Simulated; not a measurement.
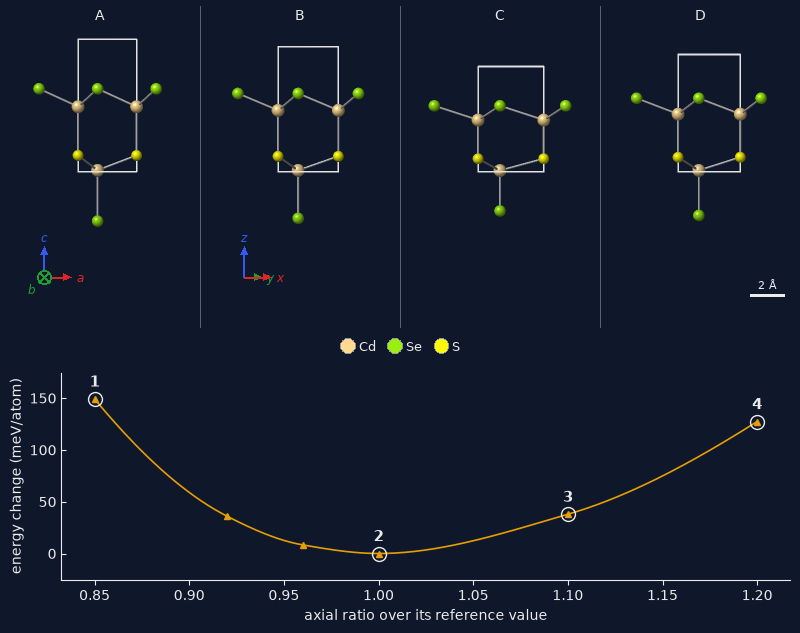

A scan of solid Cd$_{2}$SeS (P3m1): the ratio of the cell's length along z to its lengths across, counted as 1 for the reference, is changed at fixed volume (a c/a path), with the atoms kept at their fractional coordinates. x, y and z are the Cartesian axes of the input. The frames are shuffled; the numbered points of the plot belong to them. The picture is a ball-and-stick view of the cell of the calculation, repeated 1 × 2 × 1 with one cell outlined, seen along the b axis.

Computed with DFT PBE, scalar-relativistic, plane waves, PAW. Set-up: plane-wave cutoff 420 eV; k-point mesh 9 × 9 × 4; occupations gaussian; smearing width 0.05 eV; no spin polarisation. Energies (free energies at the smearing named) are counted from the cell as listed in its source, which wasn't relaxed.

**Match the frames to the points.**

Point 1 is frame C (the relative ratio 0.85, 149.2 meV/atom); 2 is frame D (the relative ratio 1.00, 0.0 meV/atom); 3 is frame B (the relative ratio 1.10, 37.9 meV/atom); 4 is frame A (the relative ratio 1.20, 127.4 meV/atom). Of the computed points the lowest is at the relative ratio 1.00, 0.0 meV/atom. The end points stand at 149.2 meV/atom (0.85) and 127.4 meV/atom (1.20). The distortion keeps the space group P3m1. At the relative ratio 1.20 the cell of the drawing goes a 4.298 → 4.044 Å, b 4.298 → 4.044 Å, c 7.008 → 7.914 Å.

Time and hardware: 6 of the runs behind this (PBE single point; inputs of 4 atoms) took 11 to 14 s of wall time each (median 13 s), on one thread (processor not recorded). The program was a development build.
